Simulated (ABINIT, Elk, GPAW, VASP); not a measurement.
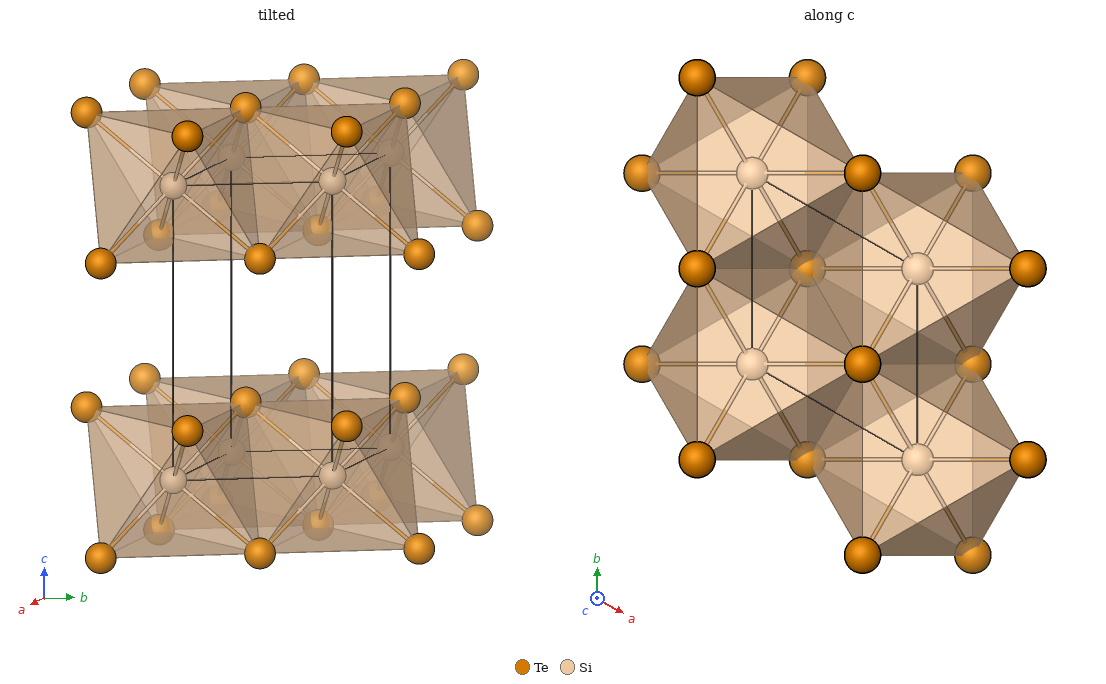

SiTe₂, cadmium iodide (CdI₂, 1T) type, space group P-3m1 (No. 164), a = 3.800 Å, b = 3.800 Å, c = 7.079 Å, α = 90.00°, β = 90.00°, γ = 120.00° (29.52 Å³/atom). A polyhedral rendering, viewed slightly off an axis and along the c axis. Atoms at the boundary of the conventional unit cell (the box) are drawn once for each face, edge or corner they touch. A few atoms beyond the faces are included. The cell is a structure listed in the Materials Project. It needn't be the stable form of this composition.

The cell was scaled uniformly, at fixed shape and fractional positions, in four programs or potential sets. Alike in all runs: functional PBE; k mesh 8 × 8 × 4 on the run's cell of 3 atoms; occupations fermi-dirac, width 0.05 eV; no spin polarisation; no spin-orbit coupling.

Energies from Elk (all-electron):

```tsv
volume (Å³/atom)	E − E(lowest point) (meV/atom)
27.745	27.95
28.336	13.95
28.926	4.96
29.516	0.47
30.107	0.00
30.697	3.13
31.287	9.47
```

> Fit a third-order Birch-Murnaghan equation of state to these points.

V0 = 29.88 Å³/atom, B0 = 51.5 GPa and B0′ = 4.6. V0 lies 1.2 % above the volume of the cell as given.

The same fit in all programs:

```tsv
program	V0 (Å³/atom)	B0 (GPa)	B0′
Elk (all-electron)	29.88	51.5	4.6
GPAW (PAW data 1.2.1)	?	?	?
ABINIT (JTH PAW PBE v2.0)	29.94	51.6	4.8
VASP (PBE potentials, release 64 Te, Si)	29.89	51.6	4.6
```

> Estimate the row of GPAW (PAW data 1.2.1).

V0 = 29.77 Å³/atom, B0 = 52.0 GPa and B0′ = 4.6. The other rows span 29.88 to 29.94 Å³/atom and 51.5 to 51.6 GPa.

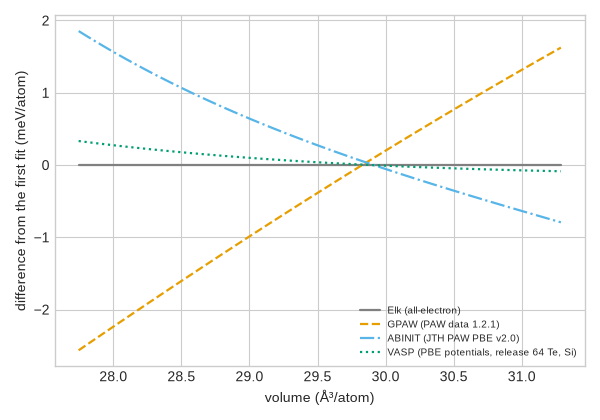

Each fitted curve, counted from its own minimum, less that of Elk (all-electron). With one functional throughout, the spread comes from potentials, basis sets and numerical settings; B0′ is uncertain by a few tenths over so narrow a range.

Caveat: the cell was scaled at fixed shape and fractional positions, which overstates the stiffness of a crystal with free parameters, most of all of layers and chains; GGAs such as PBE, without a dispersion term, bind van der Waals layers too weakly, while LDA tends to overbind them.

Wall times with 3 atoms in the input: PBE equation of state in GPAW, 3 min on one thread. Each time covers all that its run computed. The hosts were shared with other jobs, which can slow a run.
